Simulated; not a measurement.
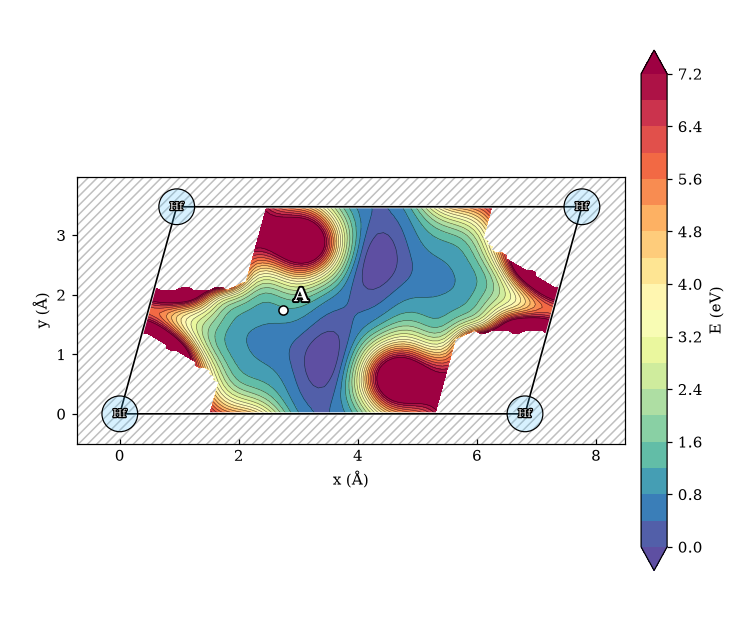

HfS₂ (P-3m1 phase) with one F guest (13 atoms in the cell, cell charge −1). 
- A guest moved over a lattice plane through the rigid host; the plane is (1 0 1) of the conventional cell, through Hf1.
- Places are given modulo a cell vector. The map is drawn in real space over the plane of the scan.
- Nothing is relaxed (host rigid, guest held in the plane).
- The grid has 12 × 12 points; 54 points were computed and 51 follow by symmetry. At 39 points there is no value (left out of the scan, as a rule where atoms come close).
- All energies are given in eV per cell relative to the lowest grid point.
- The lowest point has no gap; 8 points of the grid have one on the k-mesh. The cell is charged on a uniform background, without a charge correction.
- Theory: DFT PBE+D3(BJ), scalar-relativistic, plane waves, PAW. Settings: cutoff 420 eV, k-mesh 4×4×4, gaussian smearing 0.05 eV, no spin polarisation.

The picture shows filled contours, labelled circles for the fixed atoms within 1 Å of the plane, the outline of one cell of the plane, one colour for all values above the top of the scale, hatched blanks where no value was computed, the point A. Between grid points the surface is interpolated.

**Is A at rest? If not, where is it pushed?**

A, at (4/12, 6/12) of the cell vectors, is not a stationary point. The computed force is 2 eV/Å in the plane, pointing down in the picture (components 0.3 and −2.0 eV/Å).

The run behind this (13 atoms in its input) took 11 min of wall time on 4 threads of AMD EPYC 9R45 (Zen 5). Launch command: `dft run input.yaml --threads 4 --pin off --max-ram 8192MiB --backend cpu --events-out ev --progress --plain --runs-dir out`. The machine was shared, and the program was a development build.
